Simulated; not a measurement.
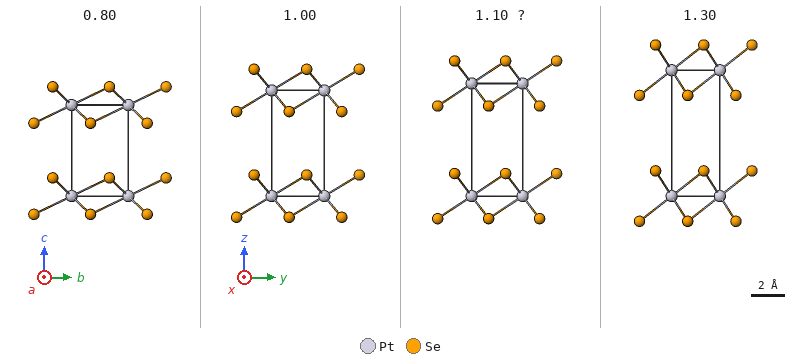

Solid PtSe₂ (P-3m1): the ratio of the cell's length along z to its lengths across, counted as 1 for the reference, is changed at fixed volume (a c/a path), with the atoms kept at their fractional coordinates. x, y and z are the Cartesian axes of the input. A ball-and-stick model of the cell of the calculation, seen along the a axis.

All numbers below come from an electronic-structure code, DFT PBE, scalar-relativistic, plane waves, PAW. (plane-wave cutoff 420 eV; k-point mesh 12 × 12 × 6; occupations gaussian; smearing width 0.05 eV; no spin polarisation). Energies (free energies at the smearing named) are counted from the relaxed crystal.

```tsv
axial ratio over its reference value	energy change (meV/atom)
0.80	120.5
0.85	66.0
0.92	18.0
0.96	4.4
1.00	0.0
1.05	6.3
1.10	?
1.20	89.1
1.30	183.3
```

> Fill in the missing row.

A straight line between the two neighbours gives 33.9 meV/atom. A cubic through the four nearest rows (1.00, 1.05, 1.20, 1.30) gives, with Lagrange weights, (−0.3333)(0.0) + (1.0667)(6.3) + (0.3333)(89.1) + (−0.0667)(183.3) = 24.2 meV/atom. The calculation gives 24.2 meV/atom, so the cubic is right to the digits shown and the straight line 9.7 meV/atom too high, as the curve bends upwards here.

The whole profile:

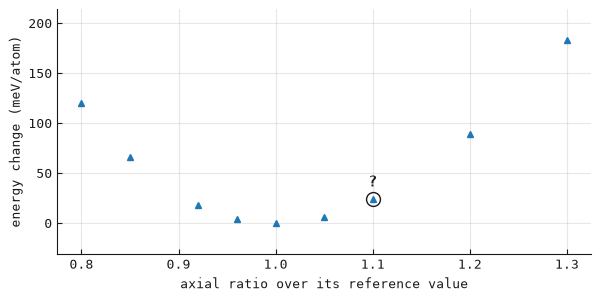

Limits of the set-up: without a dispersion correction the spacing of layers or molecules that only dispersion holds together is unreliable.

Cost: 9 of the runs behind this (PBE single point; inputs of 3 atoms) needed 8.7 to 11 s of wall time each (median 10 s), on one thread of Intel Xeon Platinum 8259CL (Skylake/Cascade Lake). Launch command: `dft run input.yaml --threads 1 --pin off --max-ram 2560MiB --backend cpu --events-out ev --progress --plain --runs-dir out`. The hosts were shared, so the times are rough. The program was a development build.
